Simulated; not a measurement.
System: NH2 on a slab of content Mo.

Starting cell:
```
CELL_PARAMETERS angstrom
6.26040 0.00000 0.00000
0.00000 6.26040 0.00000
0.00000 0.00000 23.26040
ATOMIC_POSITIONS crystal
Mo 0.25000 0.75000 0.36543
Mo 0.25000 0.25000 0.36543
Mo 0.75000 0.75000 0.36543
Mo 0.75000 0.25000 0.36543
Mo 0.50000 0.50000 0.43271
Mo 0.50000 0.00000 0.43271
Mo 0.00000 0.50000 0.43271
Mo 0.00000 0.00000 0.43271
Mo 0.75000 0.25000 0.49869
Mo 0.75000 0.75000 0.49869
Mo 0.25000 0.25000 0.49869
Mo 0.25000 0.75000 0.49869
Mo 0.00000 0.00000 0.56877
Mo 0.00000 0.50000 0.56877
Mo 0.50000 0.00000 0.56877
Mo 0.50000 0.50000 0.56877
Mo 0.25000 0.75000 0.62814
Mo 0.25000 0.25000 0.62814
Mo 0.75000 0.75000 0.62814
Mo 0.75000 0.25000 0.62814
```

Input of one of the runs behind the figure:
```
crystal:
  lattice:
    - [6.2604336858, 0.0, 0.0]
    - [0.0, 6.2604336858, 0.0]
    - [0.0, 0.0, 25.8742850095]
  atoms:
    - { symbol: Mo, position: [0.25, 0.75, 0.3285114931] }
    - { symbol: Mo, position: [0.25, 0.25, 0.3285114931] }
    - { symbol: Mo, position: [0.75, 0.75, 0.3285114931] }
    - { symbol: Mo, position: [0.75, 0.25, 0.3285114931] }
    - { symbol: Mo, position: [0.5, 0.5, 0.3890004465] }
    - { symbol: Mo, position: [0.5, 0.0, 0.3890004465] }
    - { symbol: Mo, position: [0.0, 0.5, 0.3890004465] }
    - { symbol: Mo, position: [0.0, 0.0, 0.3890004465] }
    - { symbol: Mo, position: [0.75, 0.25, 0.4483102724] }
    - { symbol: Mo, position: [0.75, 0.75, 0.4483102724] }
    - { symbol: Mo, position: [0.25, 0.25, 0.4483102724] }
    - { symbol: Mo, position: [0.25, 0.75, 0.4483102724] }
    - { symbol: Mo, position: [0.0, 0.0, 0.5113110343] }
    - { symbol: Mo, position: [0.0, 0.5, 0.5113110343] }
    - { symbol: Mo, position: [0.5, 0.0, 0.5113110343] }
    - { symbol: Mo, position: [0.5, 0.5, 0.5113110343] }
    - { symbol: Mo, position: [0.25, 0.75, 0.5646854068] }
    - { symbol: Mo, position: [0.25, 0.25, 0.5646854068] }
    - { symbol: Mo, position: [0.75, 0.75, 0.5646854068] }
    - { symbol: Mo, position: [0.75, 0.25, 0.5646854068] }
    - { symbol: "N", position: [0.75, 0.25, 0.6520308155] }
    - { symbol: H, position: [0.6739301301, 0.3555680528, 0.6757551937] }
    - { symbol: H, position: [0.8260698699, 0.1444319472, 0.6757551937] }
basis:
  ecutwfc: 420
kpoints:
  mp_grid: { grid: [5, 5, 1] }
hamiltonian:
  xc: pbe
  dispersion: d3bj
scf:
  occupations: { method: gaussian, width: 0.1 }
output:
  forces: true
  eigenvalues: true
  write_density: true
  write_potential: true
  elf: true
  volumetric_format: npy
relax:
  adjacent_minimum: "off"
  f_tol: 0.03
  max_steps: 70
  constraints: [{ sites: [0, 1, 2, 3, 4, 5, 6, 7] }]
efield:
  axis: 3
  dipole_correction: true
  ramp_width: 0.04
```

Launched with:
```bash
dft run input.yaml --threads 4 --pin off --max-ram 10240MiB --backend cpu --events-out ev --progress --plain --runs-dir out
```

How it was computed, with an electronic-structure code: adsorption at several starting sites on a slab cut from the named crystal, one adsorbate a surface cell, the lower planes held, the adsorption energy counts from the clean slab and the free, spin-polarised adsorbate, negative where bound, plane waves with PAW datasets, Γ-centred k mesh. Level: PBE with D3(BJ), no spin polarisation.

```tsv
setting	value
crystal formula	Mo
crystal space group number	229
Miller index h	1
Miller index k	0
Miller index l	0
top plane	Mo
bottom plane	Mo
planes	5
surface cell	(2, 2)
slab thickness as cut	6.26 Å
vacuum	17 Å
surface area	39.19 Å²
wave cutoff	420 eV
k mesh	5×5×1
occupations	Gaussian
smearing width	0.1 eV
boundary	dipole corrected
adsorbate	NH2
```

Sites are named by a rule of distances and placed in fractions of the cell vectors a and b; the slab's top layers relax too; key: 1 = top site at (0.75, 0.25); 2 = bridge site at (0.50, 0.25).

Describe the result: the adsorption energy of each starting site.

Among these starts the lowest is no. 2, at −4.301 eV; no. 1 is 0.787 eV higher. The height over highest slab atom, in Å, is 1.976 for no. 1 and 1.725 for no. 2. The dipole change, in e Å, is 0.183 for no. 1 and 0.113 for no. 2.

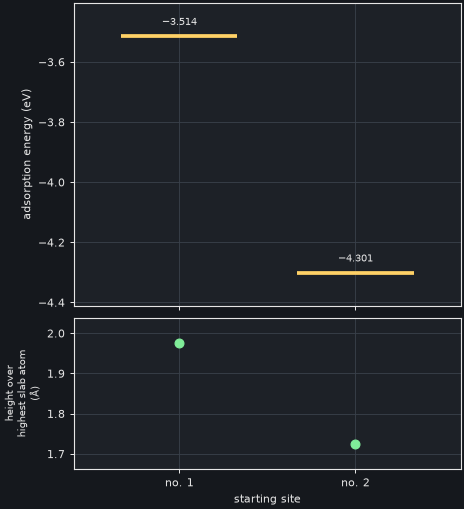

Note: no spin polarisation, a magnetic state may lie lower; xc potential rough in thin density.

Time and hardware: 3 timed runs behind this (PBE+D3(BJ) relaxation; inputs of 20 to 23 atoms) needed 79 s to 10 min of wall time each, on 4 threads of Intel Xeon 6975P-C (Granite Rapids). The hosts were shared with other jobs. The program was a development build.
